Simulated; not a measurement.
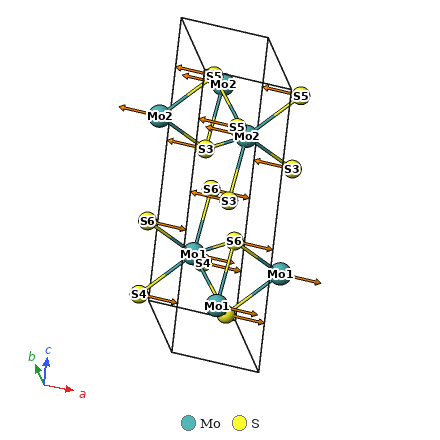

The system is MoS2 (P6_3/mmc, No. 194; 6 atoms in the cell); the picture shows the reference structure; orange arrows give the pattern of the mode. The energy is mapped over a normal mode and a strain (zone-centre modes of the 6-atom cell of this scan) (x along [1 0 0], y along [1 2 0], z along [0 0 1] of the conventional cell). The first coordinate is: amplitude of mode 4 (36 cm⁻¹), largest displacement in the unstrained cell; the second: equal normal strain along x, y and z. Nothing is relaxed (the pattern is fixed in fractional coordinates). Grid: 7 × 7 points; 28 points were computed and 21 follow by symmetry. Points are written as (first, second). Energies: eV per cell, counted from the lowest grid point. Method: DFT PBE+D3(BJ), scalar-relativistic, plane waves, PAW. Settings: cutoff 420 eV, k-mesh 12×12×4 in the order of the run's cell vectors, gaussian smearing 0.05 eV, no spin polarisation.

Its coordinates:

```yaml
crystal:
  lattice:
    - [3.14936, 0.00000, 0.00000]
    - [-1.57468, 2.72742, 0.00000]
    - [0.00000, 0.00000, 12.09177]
  atoms:
    - { symbol: Mo, position: [0.33333, 0.66667, 0.25000] }
    - { symbol: Mo, position: [0.66667, 0.33333, 0.75000] }
    - { symbol: S, position: [0.33333, 0.66667, 0.62050] }
    - { symbol: S, position: [0.66667, 0.33333, 0.12050] }
    - { symbol: S, position: [0.33333, 0.66667, 0.87950] }
    - { symbol: S, position: [0.66667, 0.33333, 0.37950] }
```

Range: amplitude of mode 4 (36 cm⁻¹), largest displacement in the unstrained cell from −0.700 to 0.700 Å; equal normal strain along x, y and z from −2.50 to 2.50 %.

Question: Predict the map.

Answer: The lowest grid point is at (0.000 Å, 0.00 %). It is the only kind of minimum in the scanned range. The highest grid point, (−0.700 Å, −2.50 %), lies 0.572 eV above the lowest. The gap on the k-mesh is 0.8 eV at the lowest point and runs from 0.6 to 0.8 eV over the map.

```
second ↓, first →  −0.700  −0.467  −0.233  0.000  0.233  0.467  0.700
             2.50   0.414   0.359   0.291  0.261  0.291  0.359  0.414
             1.67   0.287   0.227   0.152  0.120  0.152  0.227  0.287
             0.83   0.214   0.148   0.066  0.031  0.066  0.148  0.214
             0.00   0.201   0.129   0.039  0.000  0.039  0.129  0.201
            −0.83   0.253   0.173   0.074  0.032  0.074  0.173  0.253
            −1.67   0.375   0.288   0.180  0.134  0.180  0.288  0.375
            −2.50   0.572   0.478   0.359  0.309  0.359  0.478  0.572
```

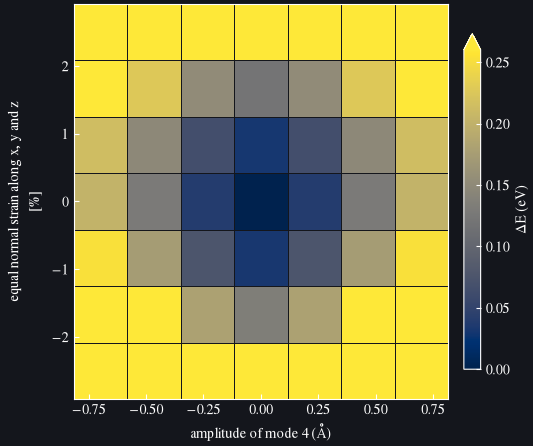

The picture shows one coloured cell a grid point, one colour for all values above the top of the scale.

Each point was launched as `dft run input.yaml --threads 2 --pin off --max-ram 4096MiB --backend cpu --events-out ev --progress --plain --runs-dir out`. Time for the 28 points that were run: 16 min on 2 threads of Arm Neoverse N1, with other jobs on the host.

PAW datasets: the set soft_1.
